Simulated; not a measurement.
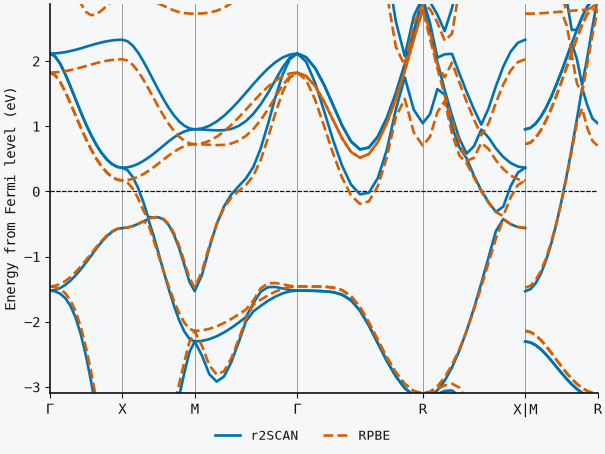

Band structures of CsCl-type TiAl, space group Pm-3m (No. 221), 2 atoms in the cell (cubic a = 3.179 Å), by two methods on the same cell. Each is counted from its own Fermi level.

How do the methods compare?

Both give a metal. Levels within 1 eV of the Fermi level in either run differ by 0.15 eV on average and by 0.35 eV at most (between M and R). Filled levels 1 to 5 eV under it lie 0.10 eV higher on average in RPBE than in r2SCAN.

Settings. r2SCAN: built-in PAW, no spin polarisation, no spin-orbit coupling, 5×5×5 k mesh, 500 eV cutoff, Fermi-Dirac smearing of 0.05 eV. RPBE: built-in PAW, no spin polarisation, no spin-orbit coupling, 8×8×8 k mesh, 420 eV cutoff, Fermi-Dirac smearing of 0.05 eV.

The cell is at −1 GPa in r2SCAN and 4 GPa in RPBE. The PAW data sets were made with another functional. The usual form of TiAl is tetragonal (L1₀). r2SCAN: the k mesh is coarse, so the values aren't converged.

Wall times with 2 atoms in the input: RPBE band structure, 1 s; r2SCAN band structure, 1.4 s. They ran on 2 threads of Arm Neoverse V2. This isn't a like-for-like benchmark. The hosts were shared, and the program was a development build.
